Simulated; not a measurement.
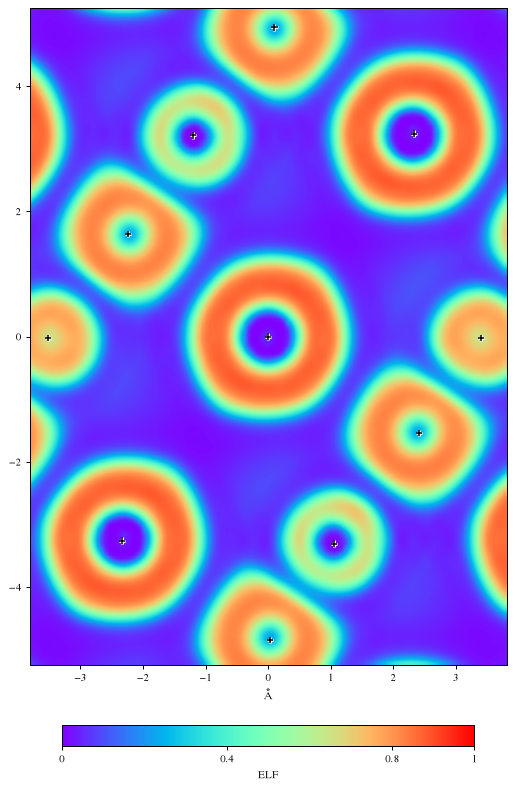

The ELF on a plane through atoms (crosses mark nuclei in the plane).

These are results of an electronic-structure code, DFT PBEsol, scalar-relativistic, plane waves, PAW, not measurements.

Candidates:
A. Sr7LuTi6O21 (cell with a defect), a = 6.74 Å, b = 8.70 Å, c = 8.70 Å, α = 113.58°, β = 104.96°, γ = 104.96°. The program warned that a starting moment wasn't kept; spin-polarised, but the moments vanished.
B. LaZr7O16 (cell with a defect), a = 6.73 Å, b = 7.31 Å, c = 7.31 Å, α = 90.92°, β = 116.26°, γ = 116.26°. Spin-polarised.
C. Ba6Ti5VO18 (cell with a defect), a = 6.92 Å, b = 6.92 Å, c = 8.95 Å, α = 74.90°, β = 74.90°, γ = 69.66°. Spin-polarised.

> Which system is this?

Candidate C: Ba6Ti5VO18 on the (011) plane of the calculation cell, which holds Ba, V, Ti and O. V–O (1.81 Å): the ELF peaks at about 0.80 in the valence shell of O, 0.6 Å from its nucleus, and is about 0.25 at the midpoint; no localised pair shows between them. Ti–O (1.85 Å): the ELF peaks at about 0.80 in the valence shell of O, 0.6 Å from its nucleus, and is about 0.25 at the midpoint; no localised pair shows between them.

Cost: 3 timed runs behind this (PBEsol relaxation; inputs of 24 to 35 atoms) needed 65 s to 2.3 min of wall time each, on 8 threads of Arm Neoverse V1 or Arm Neoverse V2. The hosts were shared, so the times are rough. The program was a development build.
